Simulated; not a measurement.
A periodic structure is given below.

```
Ta
1.0
     5.91368    0.00000    0.00000
    -2.95684    5.12140    0.00000
     0.00000    0.00000   20.82850
Ta
12
Direct
  0.33333 0.16667 0.38298
  0.33333 0.66667 0.38298
  0.83333 0.16667 0.38298
  0.83333 0.66667 0.38298
  0.66667 0.33333 0.50000
  0.66667 0.83333 0.50000
  0.16667 0.33333 0.50000
  0.16667 0.83333 0.50000
  0.00000 0.50000 0.61702
  0.00000 0.00000 0.61702
  0.50000 0.50000 0.61702
  0.50000 0.00000 0.61702
```

**What would you see if this were drawn?**

The element is tantalum. The cell holds twelve atoms. Ta takes two kinds of site: eight a cell with nine Ta at 2.96 to 2.98 Å; four a cell with twelve Ta in a cuboctahedral arrangement at 2.96 to 2.98 Å. The bonds build Ta layers parallel to (001).

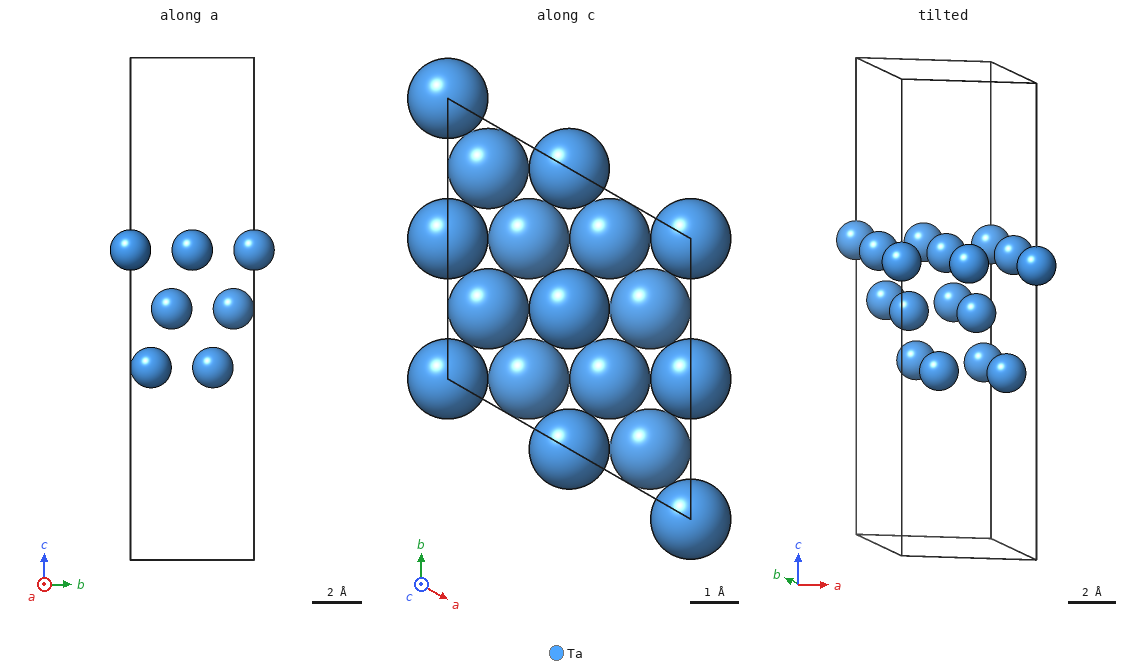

This spheres-only model is shown along the a axis, along the c axis and slightly off an axis. The simulation cell is outlined; an atom on or near a face, edge or corner is repeated at each equivalent position. Colours: tantalum blue.

The structure was taken from a structure as deposited in the Crystallography Open Database, from which, or from its relaxed cell, a slab was cut. The atoms were relaxed in a fixed cell with the program, DFT PBE+D3(BJ), scalar-relativistic, plane waves, PAW, but for four held in place.

Timing: a run of the PBE+D3(BJ) relaxation behind this (12 atoms in its input) needed 19 s of wall time on 4 threads of Arm Neoverse V2, with a peak memory of 1.2 GiB. The command was `dft run input.yaml --threads 4 --pin off --max-ram 10240MiB --backend cpu --events-out ev --progress --plain --runs-dir out`. The host was shared with other jobs. The program was a development build.
